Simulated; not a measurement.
## WSe2: single-point calculation

The run: single-point calculation of WSe2 (Cm, 6 atoms in the cell). Method and program: DFT PBEsol+D3(BJ), scalar-relativistic, plane waves, PAW, no spin polarisation.

The structure derives from an entry of the Crystallography Open Database. It belongs to a series of runs on one base structure; here: atom 3 (Se) moved -0.060 A towards its neighbour atom 2 (W) at 2.511 A. Figures and captions count atoms from 1; the log counts them from 0 in places.

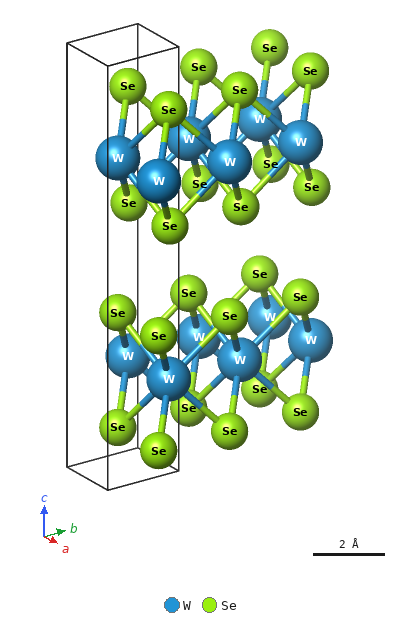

Figure 1. The input geometry (ball-and-stick view of the cell of the calculation, repeated 2 × 3 × 1, seen slightly off an axis). An atom can appear more than once, as a periodic image. Near neighbours in the periodic cell (some may lie outside the picture): W has 6 Se at 2.51 to 2.57 Å; Se has 3 W at 2.51 to 2.57 Å.

## Summary

| quantity | value |
| --- | --- |
| outcome | converged |
| space group (tolerance 0.01 Å) | Cm (8) |
| electrons treated | 92 |
| free energy | −42216.2621 eV |
| Fermi energy | 14.721 eV |
| gap on the k-point mesh | 0.68 eV |
| pressure | −0.89 GPa |
| largest force (length of the vector) | 0.740 eV/Å |
| hardware | 1 thread of Intel Xeon (Sapphire Rapids), 32 GiB of memory available, shared host |
| wall time | 76 s |
| peak memory | 0.94 GiB |

Spin–orbit coupling is left out, which matters for W.

## Input file
```yaml
crystal:
  lattice:
    - [3.2304557819, 0.0, 0.0]
    - [-1.6152278909, 2.7976567729, 0.0]
    - [0.0, 0.0, 12.4145017028]
  atoms:
    - { symbol: W, position: [0.3333333333, 0.6666666667, 0.25] }
    - { symbol: W, position: [0.6666666667, 0.3333333333, 0.75] }
    - { symbol: Se, position: [0.3492634842, 0.6746317421, 0.6113447097] }
    - { symbol: Se, position: [0.6666666667, 0.3333333333, 0.1145805872] }
    - { symbol: Se, position: [0.3333333333, 0.6666666667, 0.8854194128] }
    - { symbol: Se, position: [0.6666666667, 0.3333333333, 0.3854194128] }
basis:
  ecutwfc: 420
kpoints:
  mp_grid: { grid: [12, 12, 4] }
hamiltonian:
  xc: pbesol
  dispersion: d3bj
scf:
  occupations: { method: gaussian, width: 0.05 }
output:
  forces: true
  stress: true
  eigenvalues: true
  write_density: true
  write_potential: true
  elf: true
  volumetric_format: npy
```

Command:
```bash
dft run input.yaml --threads 1 --pin off --max-ram 2560MiB --backend cpu --events-out ev --progress --plain --runs-dir out
```

## Log
```
Engine: dft, x86_64-unknown-linux-gnu
Pseudopotentials: kind: paw
Pseudopotential: W, paw, valence charge 14, recommended cutoff 420 eV (normal), W.paw
Pseudopotential: Se, paw, valence charge 16, recommended cutoff 420 eV (normal), Se.paw
Functional definition: PBEsol
  exchange = pbesol_x
  correlation = pbesol_c
Crystal: 6 atoms, lattice volume = 112.199 Å³
Basis set: ecut = 420 eV, 2249 PW (Γ), exchange–correlation on 48×48×180 points (8 copies of the dense FFT grid, shifted against one another)
Bands: 56, of which v1, the nominal top of the filled ones, is band 46 counted from 1 (45 counted from 0)
Symmetry: 2 space group operations
Space group: Cm (ITA 8), of the structure as read, at distance tolerance 4.8e-5 Å
k-points: 164 of 576 (time reversal used)
Non-local potential: W, projectors of the file, l = 0: 3, l = 1: 2, l = 2: 2, l = 3: 1
Non-local potential: Se, projectors of the file, l = 0: 2, l = 1: 2, l = 2: 3, l = 3: 1
PAW form: soft (Blöchl's): semilocal exchange-correlation on the pseudo side does not see the compensation charge
PAW frozen core: W, regenerated for the run's functional, and the local potential with it (the file was generated under x = pbe(κ = 0.804, μ = 0.2195149727645171), c = pbe(β = 0.06672455060314922))
PAW frozen core: Se, regenerated for the run's functional, and the local potential with it (the file was generated under x = pbe(κ = 0.804, μ = 0.2195149727645171), c = pbe(β = 0.06672455060314922))
PAW one-centre angular grid: W, 590 points (default); XC on 64 Gauss nodes
PAW one-centre angular grid: Se, 590 points (default); XC on 64 Gauss nodes
Initial density: superposition of atomic densities (neutral atoms: chi_scale 0, normalization atom), corrected by the library's trained network
Initial wavefunctions: pseudopotential atomic-orbital guess
Functional: x = pbesol(κ = 0.804, μ = 0.12345679012345678), c = pbesol(β = 0.046)
SCF iter   1: F=—  HF=-42216.255987 eV  |F-HF|=—  |Δ(HF+E_count)|=         —  Δρ=4.90e-3  dr2=1.18e-2  ethr=1.77e-3  ⟨swp⟩=6.2  Hψ=32709  notcnv=0  defer=6
preconditioner: auto → Resta (q_TF=auto, 2.640 Å⁻¹)  ε∞=6.2  [insulator: Δε(μ)=0.681 eV  Ē_g=9.197 eV  σ=0.050 eV  W_gap=1.00  n_scr=40 (ndim 8)  ℏωp=21.0 eV  f_vac=0.019  D(μ)=0.00/eV (n_scr^D=0)  ε∞_Penn≈6.2]
SCF iter   2: F=—  HF=-42216.259745 eV  |F-HF|=—  |Δ(HF+E_count)|=   3.76e-3  Δρ=2.82e-3  dr2=3.84e-3  ethr=1.28e-5  ⟨swp⟩=3.0  Hψ=18981  notcnv=0  defer=43
SCF iter   3: F=—  HF=-42216.262008 eV  |F-HF|=—  |Δ(HF+E_count)|=   2.26e-3  Δρ=6.54e-4  dr2=4.09e-4  ethr=4.17e-6  ⟨swp⟩=2.0  Hψ=10995  notcnv=0  defer=43
SCF iter   4: F=—  HF=-42216.262071 eV  |F-HF|=—  |Δ(HF+E_count)|=   6.33e-5  Δρ=1.70e-4  dr2=9.29e-5  ethr=4.45e-7  ⟨swp⟩=2.0  Hψ=15938  notcnv=0  defer=43
SCF iter   5: F=—  HF=-42216.262073 eV  |F-HF|=—  |Δ(HF+E_count)|=   2.07e-6  Δρ=1.05e-4  dr2=1.06e-5  ethr=1.01e-7  ⟨swp⟩=2.0  Hψ=10200  notcnv=0  defer=43
SCF iter   6: F=—  HF=-42216.262079 eV  |F-HF|=—  |Δ(HF+E_count)|=   5.75e-6  Δρ=1.88e-5  dr2=9.35e-7  ethr=1.15e-8  ⟨swp⟩=2.0  Hψ=11629  notcnv=0  defer=43
SCF iter   7: F=—  HF=-42216.262079 eV  |F-HF|=—  |Δ(HF+E_count)|=   1.25e-7  Δρ=1.01e-5  dr2=3.95e-7  ethr=1.02e-9  ⟨swp⟩=2.1  Hψ=12479  notcnv=0  defer=43
SCF iter   8: F=-42216.262079 eV  HF=-42216.262079 eV  |F-HF|=1.38e-8  |Δ(HF+E_count)|=  2.04e-10  Δρ=3.62e-6  dr2=3.66e-8  ethr=1.09e-10  ⟨swp⟩=11.3  Hψ=58774  notcnv=0
SCF 1 converged in 8 iterations: F = -42216.262079 eV  dr2 = 3.66e-8
  greatest PAW one-centre occupation: 1.000 electrons in one spin orbital (limit 2), on the Se atom at site 5 (counted from 0), in its partial waves of l = 2
```

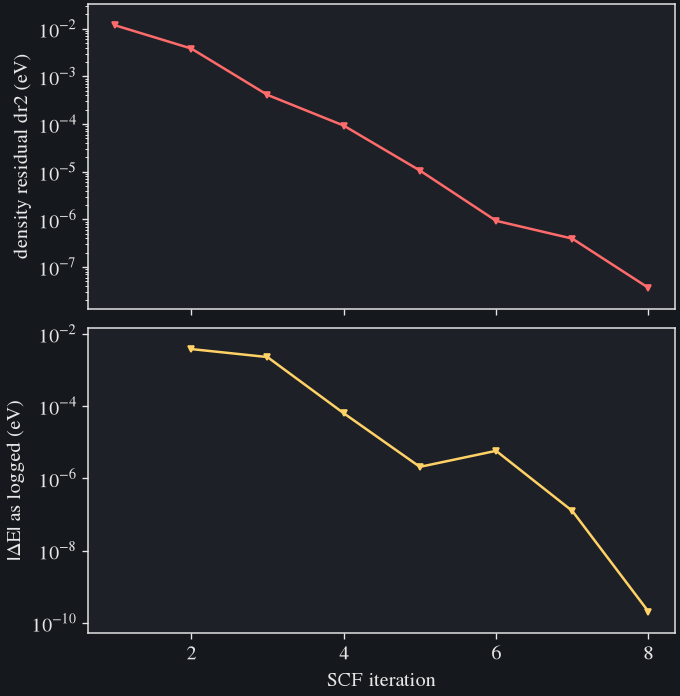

Figure 2. Convergence of the self-consistent field: density residual dr2 and size of the energy change against the SCF iteration. The residual falls at every step.

```
SCF converged after 8 iterations
Free energy (F): -42216.262079 eV
Harris-Foulkes:  -42216.262079 eV  (|F-HF|=1.38e-8)
Internal energy: -42216.262079 eV  (E = F + TS)
E sigma→0 (E₀):  -42216.262079 eV
Fermi energy:    14.720677 eV
--- Per-component energies (eV) ---
  E_band       = -1564.189661
  E_kinetic    = 1384.100575
  E_local      = -10439.993199  (includes V_loc(G=0)·N_el)
  E_nonlocal   = -2361.856847
  E_hartree    = 5057.227804
  E_xc         = -948.347082
  E_vxc        = -875.726471  (∫ρ·V_xc dr)
  E_paw        = -24344.682481  (= ΣΔE_a)
  E_vpaw       = 614.832539  (= ΣTr[D̂ρ^β])
  E_aug_tail   = -0.002557  (compensation charges beyond the density's cutoff)
  E_ewald      = -10564.324067
  E_disp       = -2.861612  (pairwise vdW)
  E_core_change = 4.477386  (= ΣΔE_core)
  E_smearing   = -0.000000  (= −TS)
  E_closure    = 0.000000  (closes the sum)
  Σ components = -42216.262079   (vs F -42216.262079, Δ=0.00e0)
--- Forces (eV/Å), atoms counted from 1 ---
  atom   1  W      0.00433219     0.00250119    -0.00305154
  atom   2  W      0.32869977     0.18977490    -0.54799946
  atom   3  Se    -0.32204259    -0.18593137     0.63969249
  atom   4  Se    -0.00163531    -0.00094415    -0.00142783
  atom   5  Se    -0.01515906    -0.00875209    -0.06062364
  atom   6  Se     0.00580480     0.00335140    -0.02658066
  max |Σ_I F_I| component: 9.36e-6 eV/Å
--- Stress (GPa, compression-positive) ---
       -0.694192      -0.182186       0.680938
       -0.182186      -0.483821       0.393140
        0.680938       0.393140      -1.505279
  P = ⅓ Tr σ = -0.8944 GPa (-8.944 kbar)
--- Band table (eV; the first three rows and the last of 164) ---
  k-point 0: bands = ["-59.8525", "-59.8470", "-33.6229", "-33.6228", "-33.6148", "-33.6147", "-33.5987", "-33.5985", "-33.5960", "-33.5960", "-33.5896", "-33.5896", "-33.5886", "-33.5871", "-33.5851", "-33.5791", "-33.5717", "-33.5702", "-33.5658", "-33.5638", "-33.5607", "-33.5563", "-24.1851", "-24.1716", "-23.9934", "-23.9933", "-23.9776", "-23.9724", "-1.3450", "-0.8559", "-0.2408", "0.5367", "6.6500", "8.2992", "10.1322", "11.6626", "11.6627", "11.7686", "11.8130", "12.8130", "12.8443", "12.8892", "12.9238", "13.0768", "13.6311", "14.3810", "16.9402", "17.0023", "17.0768", "17.0883", "17.1232", "17.2342", "17.4185", "17.4604", "19.1501", "19.7964"]
  k-point 1: bands = ["-59.8525", "-59.8470", "-33.6229", "-33.6228", "-33.6148", "-33.6147", "-33.5987", "-33.5985", "-33.5960", "-33.5960", "-33.5896", "-33.5896", "-33.5886", "-33.5871", "-33.5851", "-33.5791", "-33.5717", "-33.5702", "-33.5658", "-33.5638", "-33.5607", "-33.5563", "-24.1851", "-24.1716", "-23.9934", "-23.9933", "-23.9776", "-23.9724", "-1.3009", "-0.9739", "-0.0820", "0.4441", "6.8233", "7.9181", "10.6014", "11.6634", "11.6634", "11.7669", "11.8117", "12.3776", "12.8284", "12.8517", "12.9085", "13.0647", "13.9169", "14.3417", "16.9322", "17.0013", "17.0639", "17.0932", "17.1923", "17.2434", "17.3926", "17.4224", "19.2636", "19.7203"]
  k-point 2: bands = ["-59.8525", "-59.8470", "-33.6229", "-33.6228", "-33.6148", "-33.6147", "-33.5987", "-33.5985", "-33.5960", "-33.5960", "-33.5896", "-33.5896", "-33.5886", "-33.5871", "-33.5851", "-33.5791", "-33.5717", "-33.5702", "-33.5658", "-33.5638", "-33.5607", "-33.5563", "-24.1851", "-24.1715", "-23.9934", "-23.9933", "-23.9776", "-23.9724", "-1.2060", "-1.1237", "0.1812", "0.2282", "7.2666", "7.3228", "11.4288", "11.5453", "11.6641", "11.6643", "11.7716", "11.8104", "12.8566", "12.8583", "12.8803", "13.0573", "14.1770", "14.2243", "16.9255", "17.0013", "17.0546", "17.1079", "17.2630", "17.2753", "17.3540", "17.3571", "19.4872", "19.5342"]
  k-point 163: bands = ["-59.8389", "-59.8334", "-33.6233", "-33.6173", "-33.6149", "-33.6093", "-33.6006", "-33.5993", "-33.5964", "-33.5918", "-33.5905", "-33.5902", "-33.5875", "-33.5859", "-33.5796", "-33.5764", "-33.5723", "-33.5723", "-33.5665", "-33.5655", "-33.5579", "-33.5537", "-24.2802", "-24.2544", "-24.1240", "-24.1128", "-24.0605", "-24.0439", "1.0336", "1.0655", "1.3027", "1.3815", "7.2551", "7.3516", "8.3311", "8.3391", "9.6918", "9.7274", "10.9391", "11.0149", "11.5481", "11.6066", "12.8580", "12.9174", "13.1526", "13.2261", "16.6456", "16.7039", "16.9089", "16.9408", "17.6346", "17.7589", "18.4381", "18.4991", "18.6647", "18.7502"]
```

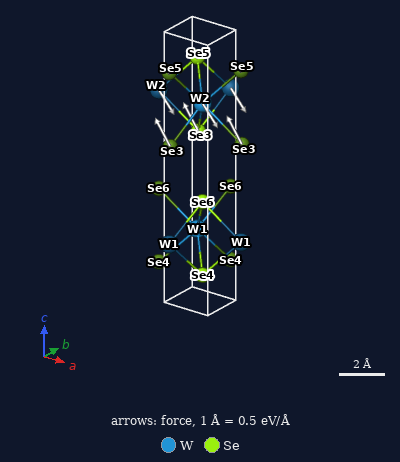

Figure 3. Forces on the atoms as white arrows (ball-and-stick view of the cell of the calculation, seen slightly off an axis; neighbours outside the cell are drawn fainter; atoms are numbered from 1 in the order of the input); the smallest are left out. The largest act on Se3 (0.74 eV/Å); W2 (0.67 eV/Å). The geometry is not a stationary point of this energy.

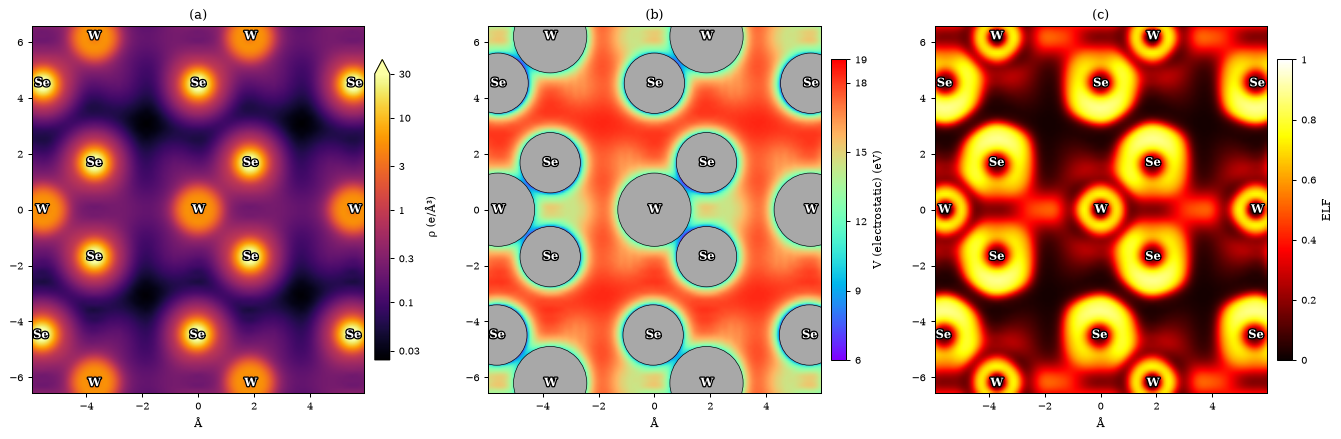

Figure 4. (a) valence pseudo-density; (b) electrostatic potential energy of an electron; (c) electron localisation function on the (010) plane of the conventional cell. Grey discs, where drawn, cover atomic cores. Atoms in the plane: W and Se. W–Se (2.51 Å): ρ is about 0.57 e/Å³ halfway; the ELF is about 0.50 at the midpoint. W–Se (2.57 Å): ρ is about 0.51 e/Å³ halfway; the ELF is about 0.50 at the midpoint. Away from the nuclei the density in this plane falls to 0.02 e/Å³ at its lowest. The strong features right at W lie inside the PAW spheres (semicore, d or f shells) and say nothing about bonding. Outside the cores the potential energy rises away from the atoms and is highest about 2.3 Å from the nearest atoms; outside the discs it spans about 12 eV, and its zero is arbitrary. In a PAW calculation such maps are meaningful between the atoms, not at the nuclei.

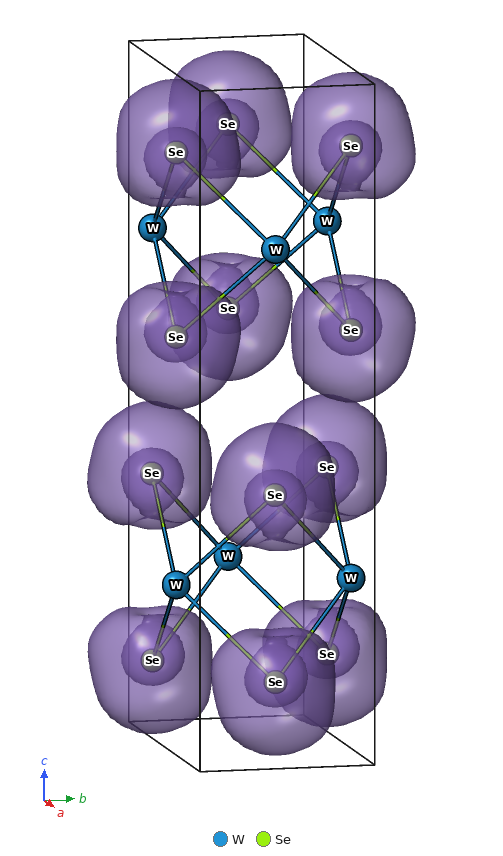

Figure 5. Isosurface of the electron localisation function at 0.65 (purple), seen slightly off an axis. Core shells and regions of very low density are left out. Sticks mark near contacts. The outline is the cell set on symmetry axes. Values along some short contacts: W–Se (2.51 Å): the ELF is about 0.50 at the midpoint. W–Se (2.57 Å): the ELF is about 0.50 at the midpoint.
